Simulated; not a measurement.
## Geometry relaxation, with input and output: Sn₄O (part 1 of 2)

The run: geometry relaxation of Sn₄O (slab, 5 atoms in the cell). Method and program: DFT PBEsol, scalar-relativistic, plane waves, PAW, no spin polarisation.

The structure derives from an entry of the Crystallography Open Database. The input holds or restrains some coordinates. It belongs to a series of runs on one base structure; here: O put at a top Sn site.

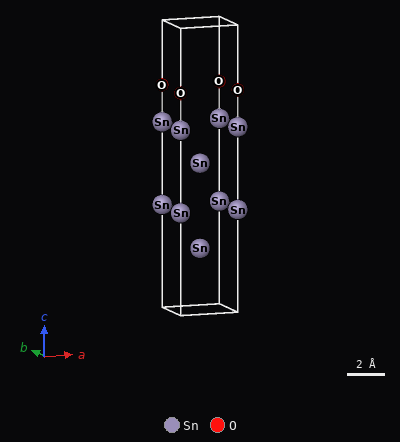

Fig. 1: The structure as given in the input (ball-and-stick view of the cell of the calculation, with the vacuum cut short, seen slightly off an axis). An atom can appear more than once, as a periodic image.

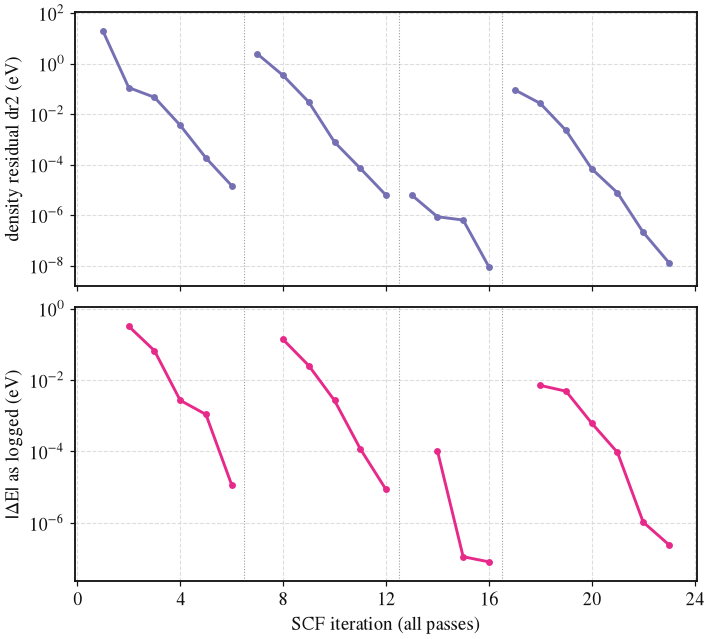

Fig. 2: Convergence of the self-consistent field: density residual dr2 and size of the energy change against the SCF iteration. The dotted lines part the SCF passes of the relaxation: geometry steps, rejected trials and re-solves on a re-selected basis. The passes take 6, 6, 4 and 7 iterations.

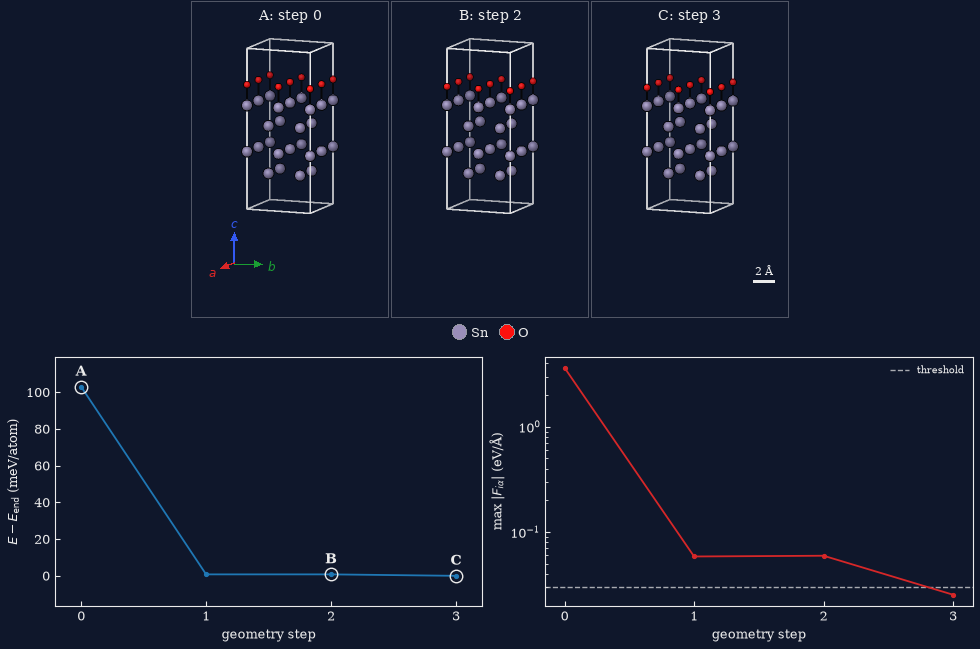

Fig. 3: Frames of the restrained relaxation (ball-and-stick view of the 2 × 2 repeat of the cell, with the vacuum cut short, seen slightly off an axis) above the curves, on which the letters mark them (the first geometry is step 0 here and step 1 in the log).

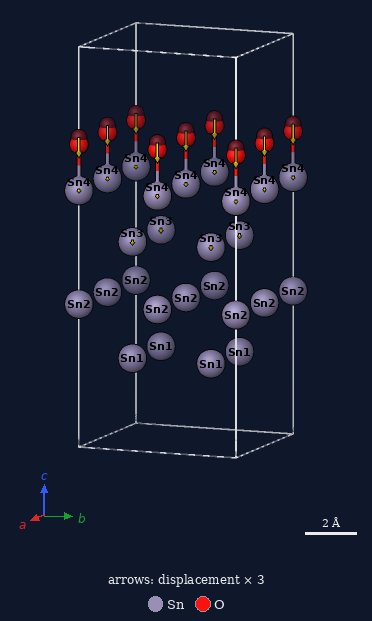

Fig. 4: Start (faint) and end (solid) with the displacements as yellow arrows, magnified 3 times (ball-and-stick view of the 2 × 2 repeat of the cell, with the vacuum cut short, seen slightly off an axis). The atom that moves furthest is O5 (0.29 Å). By element the largest moves are O 0.29 Å, Sn 0.08 Å. The lattice vectors keep their values. Among the contacts that change: Sn4–O5 2.060 → 1.838 Å. The energy falls by 103 meV per atom in 3 geometry steps. The largest force component left free by the constraints goes from 3.6 to 0.025 eV/Å. (Atoms are counted from 1 in the order of the input.)

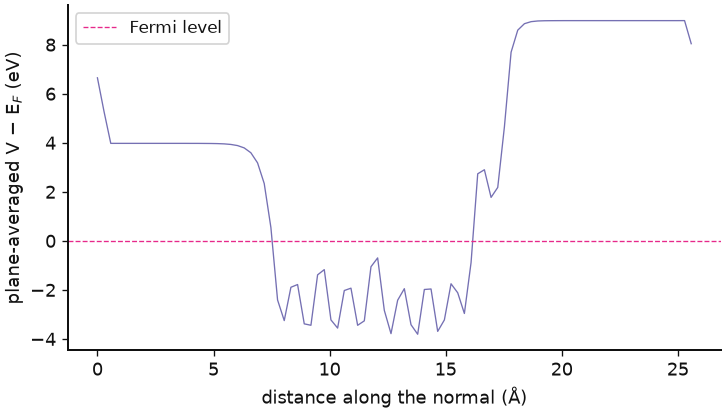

Fig. 5: Plane average of the electrostatic potential energy of an electron across the cell, from the Fermi level. The vacuum level lies 8.98 eV above the Fermi level on the upper side and 3.97 eV on the lower.

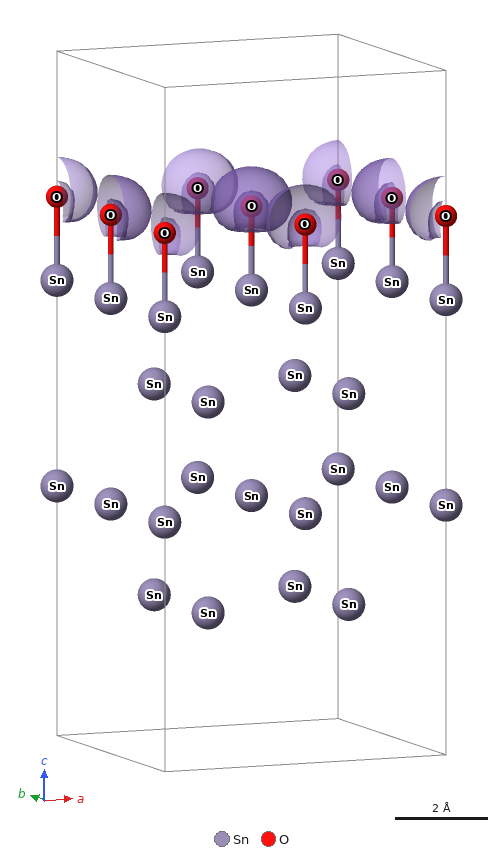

Fig. 6: Isosurface of the ELF at 0.75 (purple), seen slightly off an axis. Only the valence region is drawn (cores and ρ < 0.01 e/Å³ removed). Sticks mark near contacts. Profiles from the grid: Sn–O (1.84 Å): the ELF is about 0.30 at the midpoint (no shared pair; the contact is polar). In a PAW calculation such maps are meaningful between the atoms, not at the nuclei.

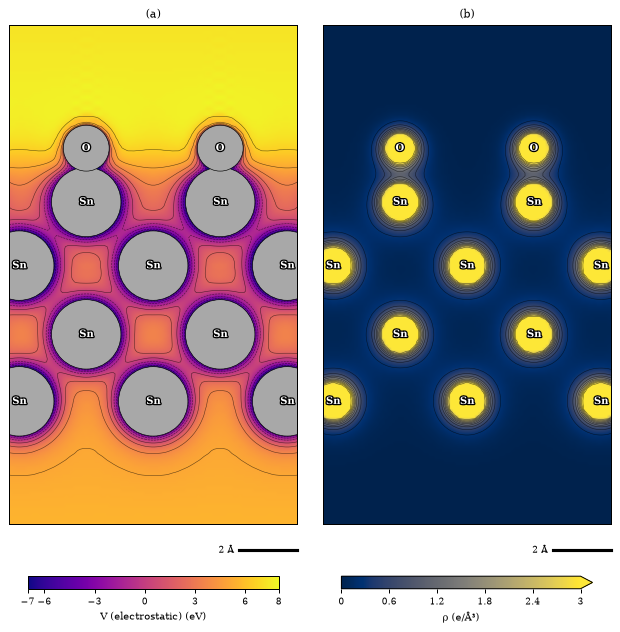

Fig. 7: (a) electrostatic potential energy of an electron; (b) valence electron density on the (110) plane of the calculation cell, a cut from vacuum to vacuum. Grey discs, where drawn, cover atomic cores. The section cuts through Sn and O sites. Sn–O (1.84 Å): ρ at the midpoint is about 1.1 e/Å³. The density dies away to nearly zero in the vacuum.

The input and output of the run follow.

### Input file
```yaml
crystal:
  lattice:
    - [3.4135078676, 0.0, 0.0]
    - [0.3483379192, 3.3956879504, 0.0]
    - [0.0, 0.0, 25.861735772]
  atoms:
    - { symbol: Sn, position: [0.5, 0.5, 0.3286709011] }
    - { symbol: Sn, position: [0.0, 0.0, 0.4171121904] }
    - { symbol: Sn, position: [0.5, 0.5, 0.5111548528] }
    - { symbol: Sn, position: [0.0, 0.0, 0.5944038012] }
    - { symbol: O, position: [0.0, 0.0, 0.6740581608] }
basis:
  ecutwfc: 420
kpoints:
  mp_grid: { grid: [9, 9, 1] }
hamiltonian:
  xc: pbesol
scf:
  occupations: { method: gaussian, width: 0.1 }
output:
  forces: true
  eigenvalues: true
  write_density: true
  write_potential: true
  elf: true
  volumetric_format: npy
relax:
  adjacent_minimum: "off"
  f_tol: 0.03
  max_steps: 70
  constraints: [{ sites: [0, 1] }]
efield:
  axis: 3
  dipole_correction: true
  ramp_width: 0.04
```

Command:
```bash
dft run input.yaml --threads 1 --pin off --max-ram 2560MiB --backend cpu --events-out ev --progress --plain --runs-dir out
```

### The program's output
```
Engine: dft, x86_64-unknown-linux-gnu
Pseudopotentials: kind: paw
Pseudopotential: Sn, paw, valence charge 14, recommended cutoff 420 eV (normal), Sn.paw
Pseudopotential: O, paw, valence charge 6, recommended cutoff 420 eV (normal), O.paw
Functional definition: PBEsol
  exchange = pbesol_x
  correlation = pbesol_c
Crystal: 5 atoms, lattice volume = 299.769 Å³
Basis set: ecut = 420 eV, 5917 PW (Γ), exchange–correlation on 48×48×360 points (8 copies of the dense FFT grid, shifted against one another)
Bands: 38, of which v1, the nominal top of the filled ones, is band 31 counted from 1 (30 counted from 0)
Symmetry: 4 space group operations
Space group: Cmm2 (ITA 35), of the structure as read, at distance tolerance 6.7e-5 Å
k-points: 25 of 81
Non-local potential: Sn, projectors of the file, l = 0: 2, l = 1: 2, l = 2: 2, l = 3: 2
Non-local potential: O, projectors of the file, l = 0: 2, l = 1: 2, l = 2: 1
PAW form: soft (Blöchl's): semilocal exchange-correlation on the pseudo side does not see the compensation charge
PAW frozen core: Sn, regenerated for the run's functional, and the local potential with it (the file was generated under x = pbe(κ = 0.804, μ = 0.2195149727645171), c = pbe(β = 0.06672455060314922))
PAW frozen core: O, regenerated for the run's functional, and the local potential with it (the file was generated under x = pbe(κ = 0.804, μ = 0.2195149727645171), c = pbe(β = 0.06672455060314922))
PAW one-centre angular grid: Sn, 590 points (default); XC on 64 Gauss nodes
PAW one-centre angular grid: O, 110 points (default); XC on 64 Gauss nodes
Initial density: superposition of atomic densities (neutral atoms: chi_scale 0, normalization atom), corrected by the library's trained network
Initial wavefunctions: pseudopotential atomic-orbital guess
Functional: x = pbesol(κ = 0.804, μ = 0.12345679012345678), c = pbesol(β = 0.046)
SCF iter   1: F=—  HF=-24356.129624 eV  |F-HF|=—  |Δ(HF+E_count)|=         —  Δρ=3.25e-2  dr2=1.90e1  ethr=1.77e-3  p=-0.370 e·Å  D=-2.23e-1 V/Å  ΔV_dip=5.77 eV  dr2_dipole=8.34e0  V_vac-E_F(+/−)=9.49/3.72 eV  ⟨swp⟩=9.8  Hψ=4715  notcnv=0
efield: sawtooth ramp at fractional position 0.9814 (placed from the atoms, in the widest stretch of the axis that holds none; the zero of the levels goes with the place), width 0.0400; the density the first Hamiltonian is built on has a dipole p = -0.370 e·Å; the dipole correction subtracts the counter field D = -2.23e-1 V/Å, which shifts the + side's vacuum level by +5.77 eV against the − side's; the planar-averaged density in the ramp window peaks in size at 4.7e-6 e/Å³
preconditioner: auto → LDOS  [metal: Δε(μ)=0.013 eV  Ē_g=17.919 eV  σ=0.100 eV  W_gap=0.07  n_scr=52 (ndim 8)  ℏωp=16.9 eV  f_vac=0.547  D(μ)=7.22/eV (n_scr^D=44)  β→1.0]
SCF iter   2: F=—  HF=-24355.808901 eV  |F-HF|=—  |Δ(HF+E_count)|=   3.21e-1  Δρ=5.80e-3  dr2=1.11e-1  ethr=1.77e-3  p=-0.333 e·Å  D=-2.01e-1 V/Å  ΔV_dip=5.20 eV  dr2_dipole=1.15e-2  V_vac-E_F(+/−)=9.18/3.98 eV  ⟨swp⟩=2.0  Hψ=1270  notcnv=0  defer=26
SCF iter   3: F=—  HF=-24355.875176 eV  |F-HF|=—  |Δ(HF+E_count)|=   6.63e-2  Δρ=3.79e-3  dr2=4.59e-2  ethr=1.79e-4  p=-0.327 e·Å  D=-1.97e-1 V/Å  ΔV_dip=5.10 eV  dr2_dipole=1.08e-2  V_vac-E_F(+/−)=9.09/3.99 eV  ⟨swp⟩=2.0  Hψ=1336  notcnv=0  defer=28
SCF iter   4: F=—  HF=-24355.872470 eV  |F-HF|=—  |Δ(HF+E_count)|=   2.71e-3  Δρ=8.28e-4  dr2=3.59e-3  ethr=7.40e-5  p=-0.326 e·Å  D=-1.97e-1 V/Å  ΔV_dip=5.09 eV  dr2_dipole=3.76e-5  V_vac-E_F(+/−)=9.08/3.99 eV  ⟨swp⟩=1.1  Hψ=925  notcnv=0  defer=28
SCF iter   5: F=—  HF=-24355.873556 eV  |F-HF|=—  |Δ(HF+E_count)|=   1.09e-3  Δρ=1.49e-4  dr2=1.83e-4  ethr=5.79e-6  p=-0.325 e·Å  D=-1.96e-1 V/Å  ΔV_dip=5.07 eV  dr2_dipole=3.72e-6  V_vac-E_F(+/−)=9.07/4.00 eV  ⟨swp⟩=2.0  Hψ=1132  notcnv=0  defer=27
SCF iter   6: F=-24355.873557 eV  HF=-24355.873568 eV  |F-HF|=1.10e-5  |Δ(HF+E_count)|=   1.17e-5  Δρ=4.79e-5  dr2=1.46e-5  ethr=3.63e-8  p=-0.325 e·Å  D=-1.96e-1 V/Å  ΔV_dip=5.07 eV  dr2_dipole=2.47e-6  V_vac-E_F(+/−)=9.07/4.00 eV  ⟨swp⟩=20.7  Hψ=11072  notcnv=0
SCF 1 converged in 6 iterations: F = -24355.873557 eV  dr2 = 1.46e-5
  greatest PAW one-centre occupation: 0.992 electrons in one spin orbital (limit 2), on the Sn atom at site 3 (counted from 0), in its partial waves of l = 2
relax step   1: F+E_penalty+E_count = -24355.87355659 eV  Δ(F+E_penalty+E_count) = +0.000e0 eV  max|allowed force component| = 3.630e0 eV/Å  Δτ_max = 0.0000 Å  (6 SCF iters, dr2 threshold 2.25e-5 eV, accepted)
Initial density: handed on by an earlier stage of this run
Initial wavefunctions: those handed on with the density
SCF iter   1: F=—  HF=-24356.549334 eV  |F-HF|=—  |Δ(HF+E_count)|=         —  Δρ=1.99e-2  dr2=2.40e0  ethr=3.10e-3  p=-0.325 e·Å  D=-1.96e-1 V/Å  ΔV_dip=5.07 eV  dr2_dipole=6.92e-1  V_vac-E_F(+/−)=9.15/4.08 eV  ⟨swp⟩=4.0  Hψ=2794  notcnv=0  defer=14
efield: sawtooth ramp at fractional position 0.9814 (handed on by an earlier solve), width 0.0400; the density the first Hamiltonian is built on has a dipole p = -0.325 e·Å; the dipole correction subtracts the counter field D = -1.96e-1 V/Å, which shifts the + side's vacuum level by +5.07 eV against the − side's; the planar-averaged density in the ramp window peaks in size at 1.3e-6 e/Å³
preconditioner: auto → LDOS  [metal: Δε(μ)=0.046 eV  Ē_g=18.138 eV  σ=0.100 eV  W_gap=0.25  n_scr=52 (ndim 8)  ℏωp=16.9 eV  f_vac=0.552  D(μ)=2.86/eV (n_scr^D=10)  β→1.0]
SCF iter   2: F=—  HF=-24356.412659 eV  |F-HF|=—  |Δ(HF+E_count)|=   1.37e-1  Δρ=9.59e-3  dr2=3.37e-1  ethr=3.10e-3  p=-0.316 e·Å  D=-1.91e-1 V/Å  ΔV_dip=4.93 eV  dr2_dipole=4.52e-2  V_vac-E_F(+/−)=8.86/3.93 eV  ⟨swp⟩=2.0  Hψ=1554  notcnv=0  defer=44
SCF iter   3: F=—  HF=-24356.387348 eV  |F-HF|=—  |Δ(HF+E_count)|=   2.53e-2  Δρ=2.41e-3  dr2=2.98e-2  ethr=5.44e-4  p=-0.321 e·Å  D=-1.94e-1 V/Å  ΔV_dip=5.01 eV  dr2_dipole=4.79e-3  V_vac-E_F(+/−)=8.97/3.96 eV  ⟨swp⟩=2.0  Hψ=1371  notcnv=0  defer=44
SCF iter   4: F=—  HF=-24356.384668 eV  |F-HF|=—  |Δ(HF+E_count)|=   2.68e-3  Δρ=2.78e-4  dr2=7.73e-4  ethr=4.81e-5  p=-0.321 e·Å  D=-1.94e-1 V/Å  ΔV_dip=5.02 eV  dr2_dipole=1.61e-4  V_vac-E_F(+/−)=8.98/3.96 eV  ⟨swp⟩=2.3  Hψ=1234  notcnv=0  defer=44
SCF iter   5: F=—  HF=-24356.384549 eV  |F-HF|=—  |Δ(HF+E_count)|=   1.19e-4  Δρ=8.27e-5  dr2=7.10e-5  ethr=1.25e-6  p=-0.321 e·Å  D=-1.94e-1 V/Å  ΔV_dip=5.02 eV  dr2_dipole=2.94e-5  V_vac-E_F(+/−)=8.98/3.96 eV  ⟨swp⟩=2.6  Hψ=1436  notcnv=0  defer=44
SCF iter   6: F=-24356.384554 eV  HF=-24356.384557 eV  |F-HF|=3.19e-6  |Δ(HF+E_count)|=   8.62e-6  Δρ=2.97e-5  dr2=6.12e-6  ethr=1.15e-7  p=-0.321 e·Å  D=-1.94e-1 V/Å  ΔV_dip=5.01 eV  dr2_dipole=1.15e-6  V_vac-E_F(+/−)=8.98/3.97 eV  ⟨swp⟩=22.3  Hψ=11283  notcnv=0
SCF 2 converged in 6 iterations: F = -24356.384554 eV  dr2 = 6.12e-6
relax step   2: F+E_penalty+E_count = -24356.38455398 eV  Δ(F+E_penalty+E_count) = -5.110e-1 eV  max|allowed force component| = 5.867e-2 eV/Å  Δτ_max = 0.1939 Å  (6 SCF iters, dr2 threshold 1.00e-4 eV, accepted)
iter 1 solved again at ethr=9.99e-9 eV; its pass at ethr=3.10e-3 eV (dr2=6.19e-6 eV) is discarded
```

Timing: the PBEsol relaxation behind this (5 atoms in its input) took 3.8 min (wall time) on one thread of Intel Xeon at 2.5 GHz (Skylake/Cascade Lake), with a peak memory of 0.59 GiB. The host was shared, and the program was a development build.
